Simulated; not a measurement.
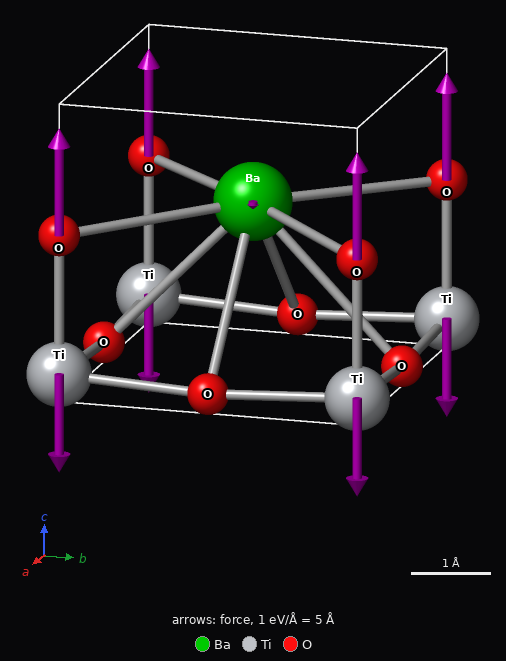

Starting geometry of a crystal of BaTiO3 (set up in P4mm) with the computed forces as purple arrows. Style: ball-and-stick. Shown: the cell of the calculation, slightly off an axis.

Case: strain along c alone, the other axes held, atoms relaxed: -3.0 %.

The calculation used DFT PBEsol, scalar-relativistic, plane waves, PAW.

The input:
```yaml
crystal:
  lattice:
    - [3.9554885124, 0.0, 0.0]
    - [0.0, 3.9554885124, 0.0]
    - [0.0, 0.0, 3.9227184213]
  atoms:
    - { symbol: Ba, position: [0.5, 0.5, 0.5791188935] }
    - { symbol: Ti, position: [0.0, 0.0, 0.0914878643] }
    - { symbol: O, position: [0.0, 0.5, 0.0653424583] }
    - { symbol: O, position: [0.5, 0.0, 0.0653424583] }
    - { symbol: O, position: [0.0, 0.0, 0.5587053155] }
basis:
  ecutwfc: 420
kpoints:
  mp_grid: { grid: [8, 8, 8] }
hamiltonian:
  xc: pbesol
scf:
  occupations: { method: gaussian, width: 0.02 }
output:
  forces: true
  stress: true
  eigenvalues: true
relax:
  adjacent_minimum: "off"
  f_tol: 0.008
  max_steps: 40
```

Run as
```bash
dft run input.yaml --threads 1 --pin off --max-ram 2560MiB --backend cpu --events-out ev --progress --plain --runs-dir out
```

What follows when this structure is relaxed?

Answer. It isn't relaxed: the largest force vector, on O5, is 0.28 eV/Å. The atoms end up moving mostly along the starting forces (cosine between the two patterns 0.89). Over 5 accepted moves (6 points after the start) the energy falls by 1.4 meV per atom. The largest force component goes from 0.28 to 0.0015 eV/Å. 1 step only repeated the SCF at the same geometry. The largest move is that of Ti2, 0.037 Å along −c. By element the largest moves are Ti 0.037 Å, O 0.028 Å, Ba 0.015 Å. The lattice vectors keep their values. Some distances before and after: Ti2–O5 1.833 → 1.898 Å, Ti2–O5 (another image) 2.090 → 2.024 Å, Ba1–O3 2.824 → 2.804 Å, Ba1–O3 (another image) 2.748 → 2.767 Å. Bond angles that change, for instance: Ti2–O3–Ti2 174.1° → 176.9°, O3–Ti2–O3 174.1° → 176.9°. The space group stays P4mm (No. 99). The run took 46 s on 1 thread of Intel(R) Xeon(R) 6975P-C (Granite Rapids), on a shared host, peak memory 0.49 GiB.
